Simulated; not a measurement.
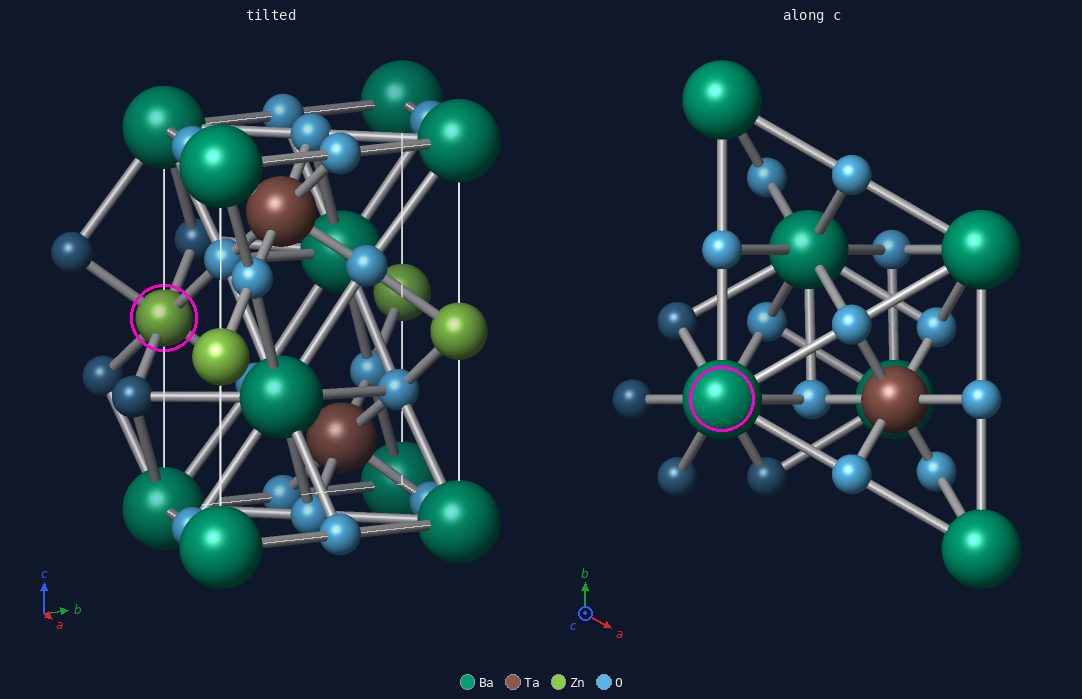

Drawn in the ball-and-stick manner and seen slightly off an axis and along the c axis. The frame is the conventional unit cell; atoms at its boundary are shown with their periodic copies. The neighbours of the ringed atom that lie outside the box are added in fainter colours.

Size of the cell: a = 5.852 Å, b = 5.852 Å, c = 7.185 Å, α = 90.00°, β = 90.00°, γ = 120.00°.

Formula?

Answer. Ba$_{3}$Ta$_{2}$ZnO$_{9}$. The cell holds 3 Ba, 2 Ta, 1 Zn, 9 O, counting shared atoms by their share.

What is the environment of the ringed atom?

Answer. It is the only zinc atom in the cell, bonded to six O in an octahedral arrangement at about 2.2 Å.

What space-group symmetry does the structure have?

Answer. P-3m1 (No. 164).

What does the coordination shell of Ta look like?

Answer. Each Ta has six O in a distorted octahedral arrangement at about 1.9 to 2.1 Å.

Describe the connectivity.

Answer. The bonds build a three-dimensional framework.

The cell started as a structure listed in the Materials Project. Earlier steps of the study may have refined or changed the cell and positions. It was the input of a calculation with the program.

Cost: the run behind this (15 atoms in its input) took 9.4 s of wall time on one thread of AMD EPYC 9R14 (Zen 4), with a peak memory of 0.62 GiB. The command was `dft run input.yaml --threads 1 --pin off --max-ram 3072MiB --backend cpu --events-out ev --progress --plain --runs-dir out`. The host was shared with other jobs. The program was a development build.
